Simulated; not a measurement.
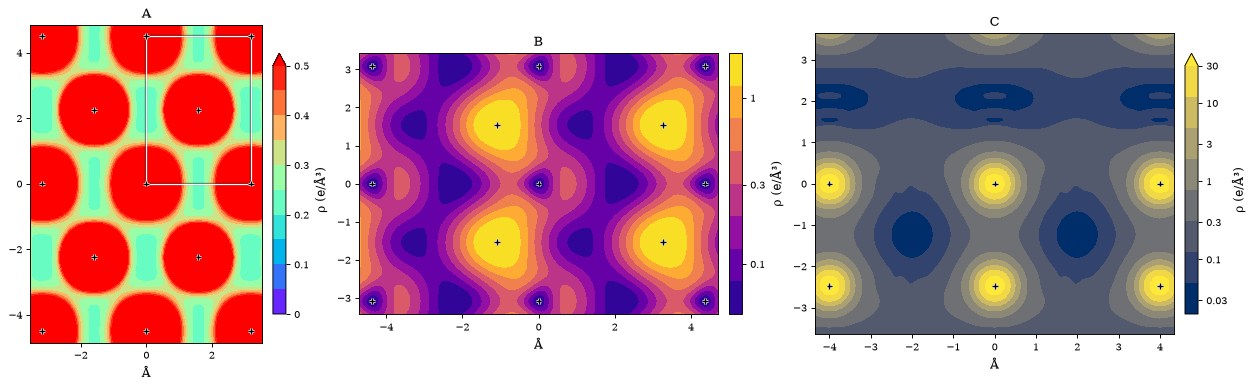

The valence electron density of 3 systems, each on a plane through atoms (crosses mark nuclei in the plane).

Theory: Kohn-Sham DFT of a periodic cell, PBE, built-in PAW.

System 1: SiC, the (011) plane of the conventional cell. Space group F-43m; computed pressure about 2 GPa in this cell.

System 2: NbRu, the (101) plane of the conventional cell. Space group Pm-3m; computed pressure about −2 GPa in this cell.

System 3: Ge, the (010) plane of the conventional cell. Space group P6₃/mmc; a structure from a database of computed crystals, not necessarily the ambient phase; computed pressure about 3 GPa in this cell.

**Which map belongs to which system?**

Panel A is system 2, NbRu: the plane holds Ru and Nb. Nb–Ru (2.76 Å): the density is about 0.34 e/Å³ at the midpoint. Panel B is system 1, SiC: the plane holds Si and C. Si–C (1.89 Å): the density is about 0.88 e/Å³ at the midpoint. Panel C is system 3, Ge: the plane holds Ge. Ge–Ge (2.47 Å): ρ is about 0.5 e/Å³ halfway.

Wall time of the runs: PBE single point (2 runs, 2 to 4 atoms), 0.99 to 3.3 s each on 1 to 2 threads; PBE cell relaxation (2 atoms), 2.3 s on 2 threads. They ran on Arm Neoverse V2 or Intel Xeon at 2.3 GHz. Each time covers all that its run computed. The hosts were shared with other jobs. The program was a development build.
